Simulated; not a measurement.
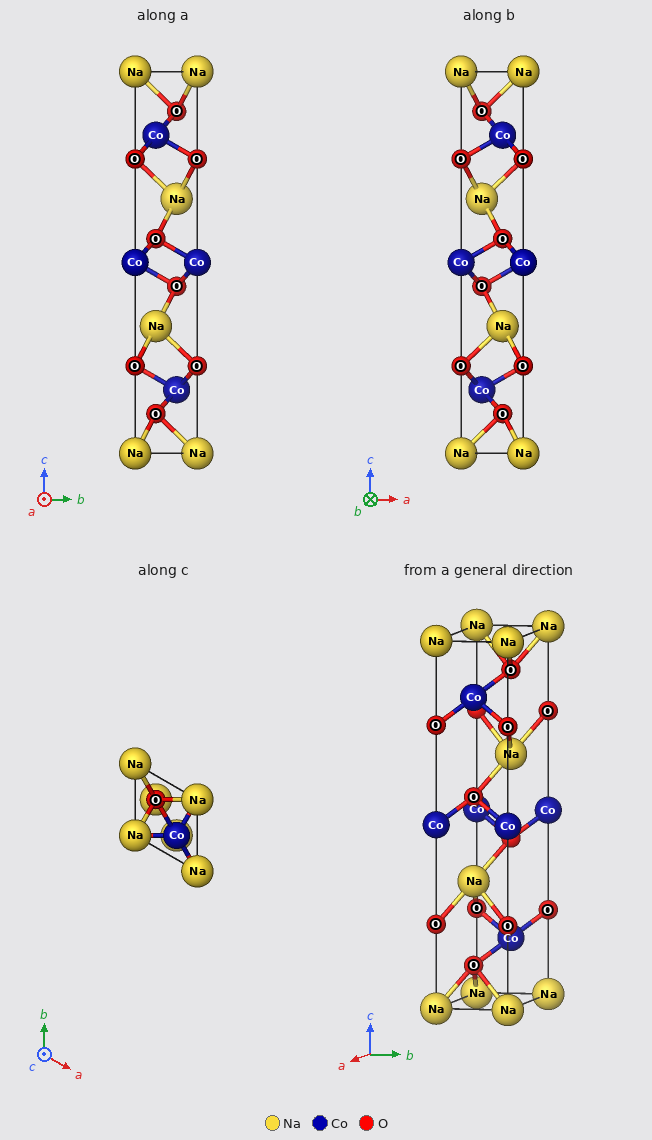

View along the a axis, along the b axis, along the c axis and from a general direction, drawn as a ball-and-stick model. The wireframe shows the conventional unit cell.

The cell is given by a = 2.89 Å, b = 2.89 Å, c = 15.37 Å, α = 90.00°, β = 90.00°, γ = 120.00°.

Bonding distances used: Co–O up to 2.43 Å, Na–O up to 2.91 Å (cut-off distances).

Count the atoms and give the formula.

Answer. NaCoO₂. The cell holds 3 Na, 3 Co, 6 O, counting shared atoms by their share.

Which of the Bravais lattices applies?

Answer. Rhombohedral (trigonal R) lattice; the crystal system is trigonal.

Space group?

Answer. R-3m (No. 166), with Na on 3a, Co on 3b and O on 6c.

What is the name of this structure type?

Answer. Α-NaFeO₂ type.

Is the bonded network molecular, chain-like, layered or three-dimensional?

Answer. With all bonds counted the structure is a three-dimensional framework. Leaving out the bonds to Na, what remains is CoO2 layers parallel to (001).

The structure comes from a structure listed in the Materials Project. Earlier steps of the study may have refined or changed the cell and positions. It went into a calculation with the program.

The PBEsol phonon run behind this took 2.2 min of wall time on 4 threads of Arm Neoverse N1, with a peak memory of 0.91 GiB. Launch command: `dft run input.yaml --threads 4 --pin off --max-ram 7372MiB --backend cpu --events-out ev --progress --plain --runs-dir out`. The host was shared, and the program was a development build.
